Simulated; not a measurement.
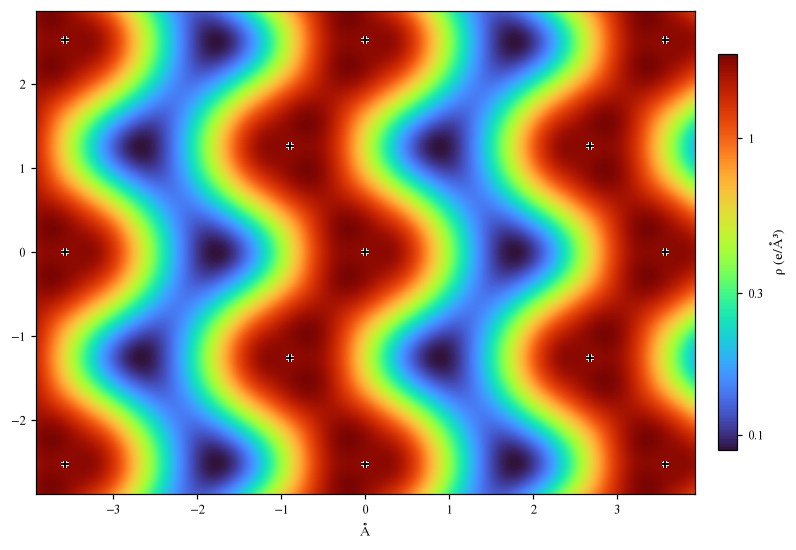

The valence charge density (pseudo) on a plane through atoms (crosses mark nuclei in the plane).

These are results of DFT PBE, scalar-relativistic, plane waves, PAW, not measurements.

Candidates:
A. LaS (slab), a = 4.16 Å, b = 4.16 Å, c = 20.09 Å, α = 90.00°, β = 90.00°, γ = 120.00°. 
B. Co (slab), a = 2.49 Å, b = 4.03 Å, c = 26.52 Å, α = 90.00°, β = 90.00°, γ = 90.00°. Spin-polarised.
C. C, a = 3.57 Å, b = 3.57 Å, c = 3.57 Å, α = 90.00°, β = 90.00°, γ = 90.00°. Space group Fd-3m.

Which system is this?

Answer. Candidate C: C on the (110) plane of the conventional cell, which holds C. C–C (1.55 Å): the density is about 1.6 e/Å³ at the midpoint.

Time and hardware: 3 timed runs behind this needed 3.3 s to 27 min of wall time each, on 1 to 2 threads of various AMD EPYC, Arm Neoverse and Intel Xeon processors. Shared hosts; development build.
